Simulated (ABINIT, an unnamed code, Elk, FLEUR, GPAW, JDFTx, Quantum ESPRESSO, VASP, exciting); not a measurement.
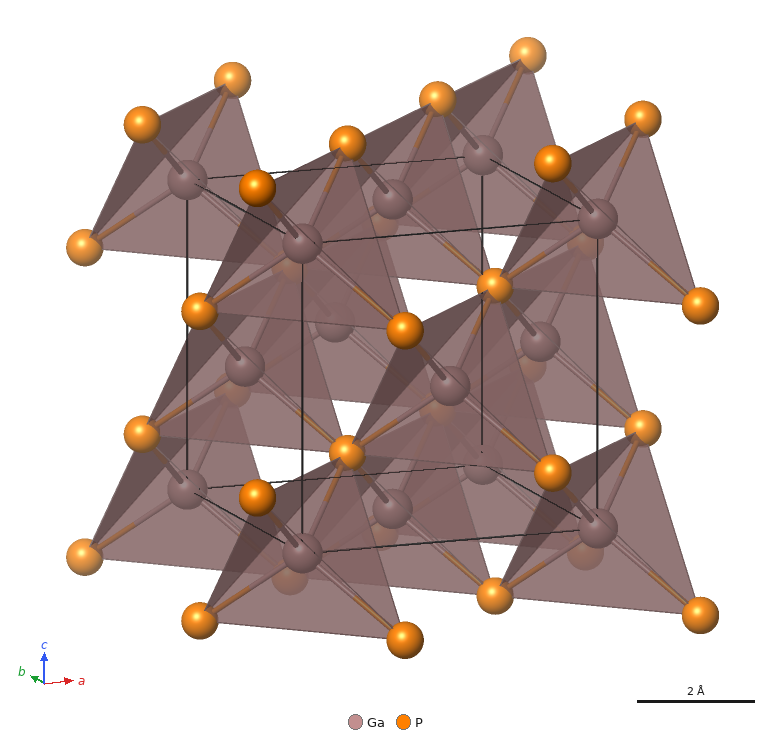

GaP, zinc blende type, space group F-43m (No. 216), a = 5.451 Å, b = 5.451 Å, c = 5.451 Å, α = 90.00°, β = 90.00°, γ = 90.00°. View slightly off an axis, drawn as a polyhedral model. The parallelepiped is the conventional unit cell. Some atoms of the next cells are drawn as well. The cell is a structure as deposited in the Crystallography Open Database.

One fixed geometry in nine programs or potential sets. Alike in all runs: functional PBE; k mesh 8 × 8 × 8 on the run's cell of 2 atoms; occupations fermi-dirac, width 0.05 eV; no spin polarisation; no spin-orbit coupling. A dash marks a pressure that wasn't computed or isn't reliable.

| program | gap (eV) | pressure (GPa) |
| --- | --- | --- |
| exciting (all-electron) | 1.65 | - |
| VASP (PBE potentials, release 64 Ga_d, P) | 1.64 | 2.5 |
| FLEUR (all-electron) | 1.65 | - |
| Quantum ESPRESSO (SSSP 1.3 efficiency) | ? | ? |
| ABINIT (JTH PAW PBE v2.0) | 1.64 | 2.6 |
| JDFTx (PseudoDojo 0.5 standard) | 1.64 | 2.6 |
| GPAW (PAW data 1.2.1) | 1.67 | 4.5 |
| unnamed code (unnamed-code PAW) | 1.64 | 2.5 |
| Elk (all-electron) | 1.64 | - |

> Estimate the row of Quantum ESPRESSO (SSSP 1.3 efficiency).

A gap of 1.64 eV and a pressure of 2.4 GPa. The other rows span 1.64 to 1.67 eV and 2.5 to 4.5 GPa.

> Is this cell larger or smaller than the equilibrium cell of this functional?

Smaller: all pressures given are positive (2.4 to 4.5 GPa), so its volume would grow.

Gaps are the least found on the k-mesh, which can miss the band edges. Plane-wave pressures hold the error of each finite cutoff.

Notes on single rows: JDFTx (PseudoDojo 0.5 standard): the empty levels aren't tightly converged; GPAW (PAW data 1.2.1): the data sets keep Ga 3d, Li 1s and Be 1s frozen, and some such compounds lay over 1.5 % in volume off other programs.

How long it took:

- exciting: on 1 thread of an Arm Neoverse V1, started by `OMP_NUM_THREADS=1 exciting_smp`.
- VASP: on 1 core of an Intel Xeon 6975P-C (Granite Rapids), started by `mpirun -np 1 vasp_std > vasp.out`.
- FLEUR: on 1 thread of an Arm Neoverse V2, started by `inpgen -f crystal.txt -profile fastHighL; fleur_MPI`.
- Quantum ESPRESSO: on 1 thread of an AMD EPYC 9R14 (Zen 4), started by `OMP_NUM_THREADS=1 pw.x -in pw.in > pw.out`.
- ABINIT: on 1 thread of an Arm Neoverse V2, started by `abinit run.abi > log 2>&1`.
- JDFTx: on 1 thread of an Arm Neoverse V2, started by `jdftx -c 1 -i GaP.in -o GaP.out`.
- GPAW: on 1 thread of an AMD EPYC 7R43 (Zen 3), started by `OMP_NUM_THREADS=1 python run.py`.
- unnamed code: 1.3 s of wall time on 1 thread of an Intel Xeon at 2.3 GHz, started by `dft run input.yaml --threads 1 --pin off --max-ram 3584MiB --backend cpu --events-out ev --progress --plain --runs-dir out`.
- Elk: on 4 threads of an Arm Neoverse V1, started by `OMP_NUM_THREADS=4 elk`.

Each run was timed once on a shared host, so it is rough. A time includes anything else that the run computed. The unnamed code was a development build. The version of Quantum ESPRESSO was 7.5.
